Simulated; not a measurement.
## Al₃Ni₂: 5 runs along one coordinate

System: Al₃Ni₂ (P-3m1, 5 atoms in the cell).
Method: DFT PBEsol, scalar-relativistic, plane waves, PAW, no spin polarisation.

The 5 runs differ only in the geometry, by a strain of the cell at fixed fractional positions. Against run 3, the strain is εxx = η and εyy = η. The structure derives from a Materials Project entry.

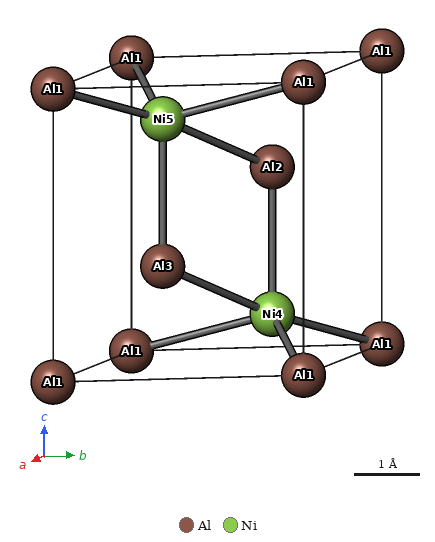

Figure 1. The structure of run 3 (ball-and-stick view of the cell of the calculation, seen slightly off an axis; atoms are numbered from 1 in the order of the input).

**Input of run 3**
```yaml
crystal:
  lattice:
    - [4.0031396433, 0.0, 0.0]
    - [-2.0015698216, 3.466820626, 0.0]
    - [0.0, 0.0, 4.6164913802]
  atoms:
    - { symbol: Al, position: [0.0, 0.0, 0.0] }
    - { symbol: Al, position: [0.3333333333, 0.6666666667, 0.6477829059] }
    - { symbol: Al, position: [0.6666666667, 0.3333333333, 0.3522170941] }
    - { symbol: Ni, position: [0.3333333333, 0.6666666667, 0.1455709067] }
    - { symbol: Ni, position: [0.6666666667, 0.3333333333, 0.8544290933] }
basis:
  ecutwfc: 420
kpoints:
  mp_grid: { grid: [12, 12, 10] }
hamiltonian:
  xc: pbesol
scf:
  occupations: { method: gaussian, width: 0.15 }
output:
  forces: true
  stress: true
  eigenvalues: true
```

Command:
```bash
dft run input.yaml --threads 2 --pin off --max-ram 5120MiB --backend cpu --events-out ev --progress --plain --runs-dir out
```

Run 4 differs from it as follows:
```diff
-    - [4.0031396433, 0.0, 0.0]
-    - [-2.0015698216, 3.466820626, 0.0]
+    - [4.1032181344, 0.0, 0.0]
+    - [-2.0516090672, 3.5534911417, 0.0]
```

**Results, with one run withheld**

| run | strain parameter η (%) | free energy per atom, from the lowest run given (meV) | pressure (GPa) |
| --- | --- | --- | --- |
| 1 | −5.0000 | 123.60 | 30.73 |
| 2 | −2.5000 | 37.13 | 18.57 |
| 3 | 0.0000 | 0.00 | 9.05 |
| 4 | 2.5000 | ? | ? |
| 5 | 5.0000 | 40.34 | −3.99 |

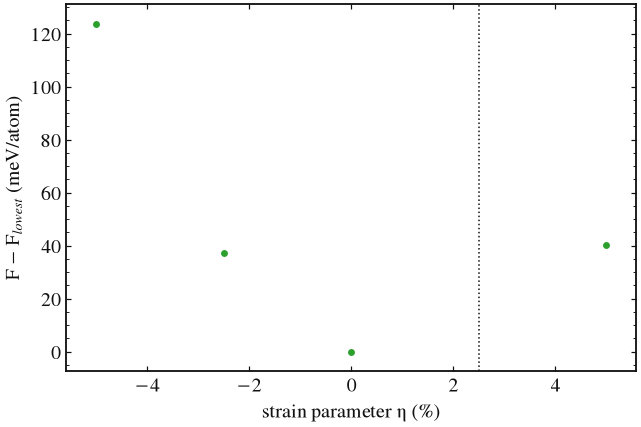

Figure 2. Free energy per atom of the runs given; the dotted line marks run 4.

Estimate the energy of run 4 from the others.

A quadratic polynomial in the coordinate, fitted to the 4 runs given, misses them by at most 2.43 meV per atom. With x = η + 0.6250, it reads F = 4.6094 − 12.379 x + 3.3396 x² (meV per atom). At run 4 it gives −1.46 meV per atom, and the run itself gives 3.63. The fit has its minimum at η = 1.2284 %.

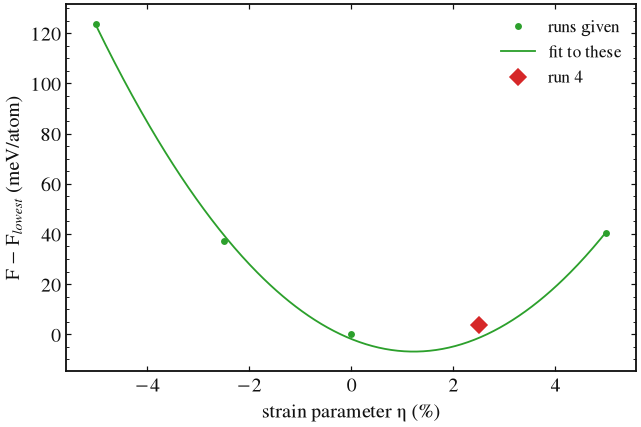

Figure 3. The fit and the withheld run.

**Output, shortened to warnings, some set-up lines, iterations and results (run 4)**
```
Basis set: ecut = 420 eV, 1299 PW (Γ), exchange–correlation on 60×60×64 points (8 copies of the dense FFT grid, shifted against one another)
Symmetry: 12 space group operations
k-points: 162 of 1440
Initial density: superposition of atomic densities (neutral atoms: chi_scale 0, normalization atom), corrected by the library's trained network
[...]
SCF iter   1: F=—  HF=-13186.504296 eV  |F-HF|=—  |Δ(HF+E_count)|=         —  Δρ=1.46e-2  dr2=8.13e-2  ethr=1.77e-3  ⟨swp⟩=6.0  Hψ=20349  notcnv=0
SCF iter   2: F=—  HF=-13186.492641 eV  |F-HF|=—  |Δ(HF+E_count)|=   1.17e-2  Δρ=3.17e-3  dr2=4.20e-3  ethr=1.81e-4  ⟨swp⟩=2.9  Hψ=8479  notcnv=0  defer=25
SCF iter   3: F=—  HF=-13186.492061 eV  |F-HF|=—  |Δ(HF+E_count)|=   5.80e-4  Δρ=7.87e-4  dr2=3.86e-4  ethr=9.34e-6  ⟨swp⟩=1.4  Hψ=5499  notcnv=0  defer=25
SCF iter   4: F=—  HF=-13186.491955 eV  |F-HF|=—  |Δ(HF+E_count)|=   1.06e-4  Δρ=1.45e-4  dr2=2.08e-5  ethr=8.57e-7  ⟨swp⟩=2.1  Hψ=6414  notcnv=0  defer=25
SCF iter   5: F=—  HF=-13186.491971 eV  |F-HF|=—  |Δ(HF+E_count)|=   1.62e-5  Δρ=6.72e-5  dr2=3.34e-6  ethr=4.63e-8  ⟨swp⟩=2.3  Hψ=7137  notcnv=0  defer=25
SCF iter   6: F=—  HF=-13186.491971 eV  |F-HF|=—  |Δ(HF+E_count)|=   5.28e-7  Δρ=1.95e-5  dr2=1.83e-7  ethr=7.43e-9  ⟨swp⟩=2.0  Hψ=5880  notcnv=0  defer=25
SCF iter   7: F=-13186.491971 eV  HF=-13186.491971 eV  |F-HF|=9.74e-9  |Δ(HF+E_count)|=   1.18e-8  Δρ=4.29e-6  dr2=2.18e-8  ethr=2.22e-10  ⟨swp⟩=7.5  Hψ=20715  notcnv=0
SCF 1 converged in 7 iterations: F = -13186.491971 eV  dr2 = 2.18e-8
SCF converged after 7 iterations
Free energy (F): -13186.491971 eV
Harris-Foulkes:  -13186.491971 eV  (|F-HF|=9.74e-9)
Internal energy: -13186.476884 eV  (E = F + TS)
E sigma→0 (E₀):  -13186.484427 eV
Entropy (-TS):   -0.015086 eV (-3.017 meV/atom)
Fermi energy:    11.271804 eV
--- Per-component energies (eV) ---
  E_band       = -760.428093
  E_kinetic    = 646.121086
  E_local      = -10164.474598  (includes V_loc(G=0)·N_el)
  E_nonlocal   = 1301.962278
  E_hartree    = 4414.209093
  E_xc         = -291.623394
  E_vxc        = -311.985518  (∫ρ·V_xc dr)
  E_paw        = -4555.525353  (= ΣΔE_a)
  E_vpaw       = -1060.459586  (= ΣTr[D̂ρ^β])
  E_aug_tail   = 0.000911  (compensation charges beyond the density's cutoff)
  E_ewald      = -4537.598902
  E_core_change = 0.451995  (= ΣΔE_core)
  E_smearing   = -0.015086  (= −TS)
  E_closure    = 0.000000  (closes the sum)
  Σ components = -13186.491971   (vs F -13186.491971, Δ=0.00e0)
--- Forces (eV/Å), atoms counted from 1 ---
  atom   1  Al     0.00000000     0.00000000     0.00000000
  atom   2  Al     0.00000000    -0.00000000    -0.11149875
  atom   3  Al     0.00000000     0.00000000     0.11149875
  atom   4  Ni     0.00000000     0.00000000    -0.09670265
  atom   5  Ni     0.00000000    -0.00000000     0.09670265
  max |Σ_I F_I| component: 3.70e-17 eV/Å
--- Stress (GPa, compression-positive) ---
       -5.213651       0.000000       0.000000
        0.000000      -5.213651      -0.000000
        0.000000      -0.000000      15.412087
  P = ⅓ Tr σ = 1.6616 GPa (16.616 kbar)
```

Notes: The run has no spin polarisation, so a magnetic state may lie lower.

Run times: 5 timed runs behind this (PBEsol single point; inputs of 5 atoms) took 6.5 to 8.4 s of wall time each (median 7.3 s), on 2 threads of Intel Xeon Platinum 8375C (Ice Lake). The hosts were shared, and the program was a development build.
